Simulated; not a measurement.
Here is a crystal structure:

```cif
data_structure
_symmetry_space_group_name_H-M 'P 1'
_symmetry_Int_Tables_number 1
_cell_length_a 3.2489
_cell_length_b 3.2489
_cell_length_c 4.8014
_cell_angle_alpha 90.000
_cell_angle_beta 90.000
_cell_angle_gamma 90.000
_cell_volume 50.68
loop_
_atom_site_label
_atom_site_type_symbol
_atom_site_fract_x
_atom_site_fract_y
_atom_site_fract_z
_atom_site_occupancy
Zr1 Zr 0.50000 0.50000 0.00000 1
N1 N 0.00000 0.00000 0.00000 1
Zr2 Zr 0.00000 0.00000 0.50000 1
N2 N 0.50000 0.50000 0.50000 1
```

What crystal do these data define?

The structure is one of ZrN. The symmetry is that of I4/mmm (No. 139), on a body-centred tetragonal lattice. Cell content 2 Zr, 2 N; Z = 2. Zr is coordinated by six N in an octahedral arrangement at 2.30 to 2.40 Å. Each N atom is coordinated by six Zr in an octahedral arrangement at 2.30 to 2.40 Å. Not all metal-metal contacts are counted. The bonds build a three-dimensional framework.

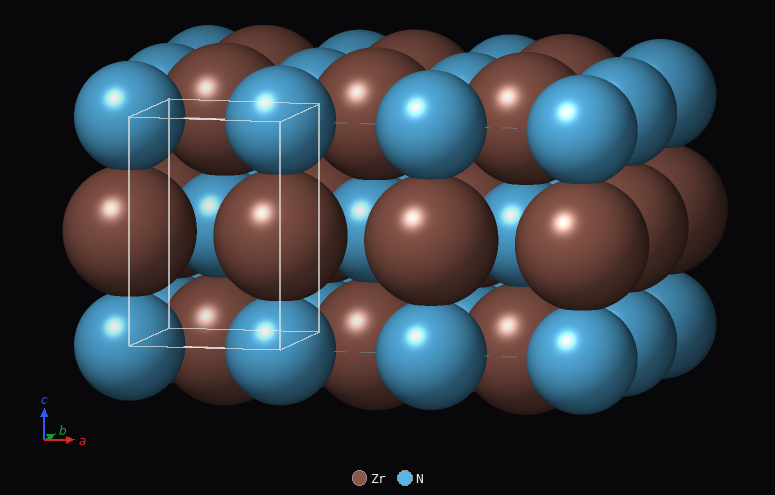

This space-filling model is shown slightly off an axis. The conventional unit cell (solid box) is repeated to 3×2×1 cells. Colours: zirconium brown, nitrogen blue.

Its origin is a structure listed in the Materials Project. The cell was then strained or its atoms displaced on purpose. A calculation with the program used it as input.

At this level of theory the cell isn't at rest (stretched, at -9 GPa), so its distances can differ from those at equilibrium, the more so the softer the solid.

Time and hardware: the PBE single point behind this (4 atoms in its input) took 9.9 s (wall time) on one thread of Intel Xeon Platinum 8488C (Sapphire Rapids), with a peak memory of 0.58 GiB. The command was `dft run input.yaml --threads 1 --pin off --max-ram 2560MiB --backend cpu --events-out ev --progress --plain --runs-dir out`. The host was shared, and the program was a development build.
